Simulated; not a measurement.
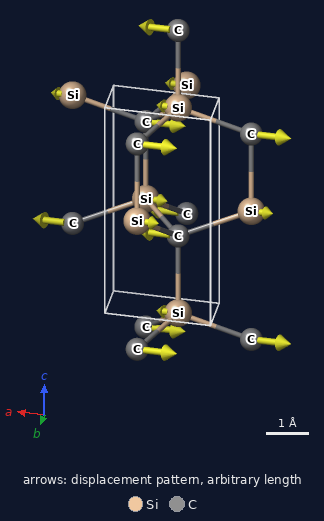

One vibrational mode of a crystal of SiC at the zone centre. The yellow arrows give the relative displacements of the atoms. The picture is a ball-and-stick view of the cell of the calculation, seen from a free direction.

Computed with DFT PBE, scalar-relativistic, plane waves, PAW.

Input file:
```yaml
crystal:
  lattice:
    - [3.0919751426, 0.0, 0.0]
    - [-1.5459875713, 2.6777290214, 0.0]
    - [0.0, 0.0, 5.0742780818]
  atoms:
    - { symbol: Si, position: [0.3333333333, 0.6666666667, 0.0045797642] }
    - { symbol: Si, position: [0.6666666667, 0.3333333333, 0.5045797642] }
    - { symbol: C, position: [0.3333333333, 0.6666666667, 0.3804202358] }
    - { symbol: C, position: [0.6666666667, 0.3333333333, 0.8804202358] }
basis:
  ecutwfc: 420
kpoints:
  mp_grid: { grid: [12, 12, 6] }
hamiltonian:
  xc: pbe
scf:
  occupations: { method: fixed }
output:
  eigenvalues: true
phonons:
  method: dfpt
  dielectric: true
  rigid_motions: translations
  raman: true
  eigenvectors: true
```

Run as
```bash
dft run input.yaml --threads 1 --pin off --max-ram 3072MiB --backend cpu --events-out ev --progress --plain --runs-dir out
```

Frequencies are those without the non-analytic (LO–TO) term.

Give the symmetry, activity and frequency of this mode.

This is the E₂ mode (doubly degenerate; one member of the set is drawn) at 22.3 THz, optical level 3 of 6, counted from below, Raman-active by symmetry. All motion is along a; atoms of one kind move against one another, with no net shift of any sublattice; it stretches short C–Si bonds (1.89 Å); the kinetic energy is shared as C 74 %, Si 26 %.

Run time: the PBE phonon run behind this took 10 min on one thread of Intel Xeon Platinum 8259CL (Skylake/Cascade Lake), with a peak memory of 1.7 GiB. The host was shared, and the program was a development build.
